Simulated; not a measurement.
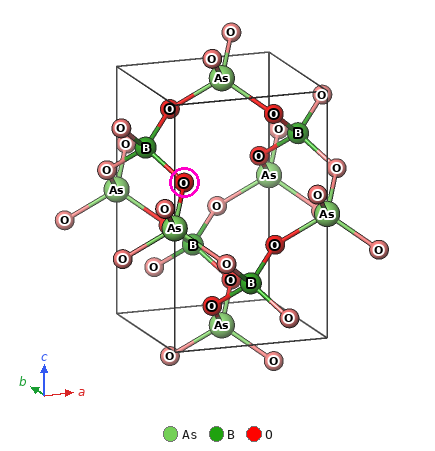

Shown here is a ball-and-stick view of the crystal, taken slightly off an axis. Lines trace the edges of the unit cell. Bonded neighbours in the next cells are drawn too, in fainter colours.

The lattice constants are a = 4.350 Å, b = 4.408 Å, c = 6.819 Å, α = 90.00°, β = 90.00°, γ = 90.00°.

Contacts drawn as bonds: As–O up to 2.15 Å, B–O up to 1.74 Å (cut-off distances).

The composition is BAsO4.

**What lies around As?**

Each As has four O in a tetrahedral arrangement at about 1.7 Å.

**Describe the circled atom and its bonds.**

It is an oxygen atom, bonded to one As and one B in a bent arrangement (about 1.7 Å to As, 1.5 Å to B).

**What is the topology of the bonding, in broad terms?**

The bonds build a three-dimensional framework.

The cell started as a structure based on an entry of the Crystallography Open Database. It was relaxed with the program, DFT LDA, scalar-relativistic, plane waves, PAW under a constraint or pressure on the cell, so some stress remains.

Time and hardware: the LDA cell relaxation behind this (12 atoms in its input) took 5.2 min (wall time) on one thread of Intel Xeon at 2.7 GHz, with a peak memory of 0.6 GiB. The host was shared, so the time is rough. The program was a development build.
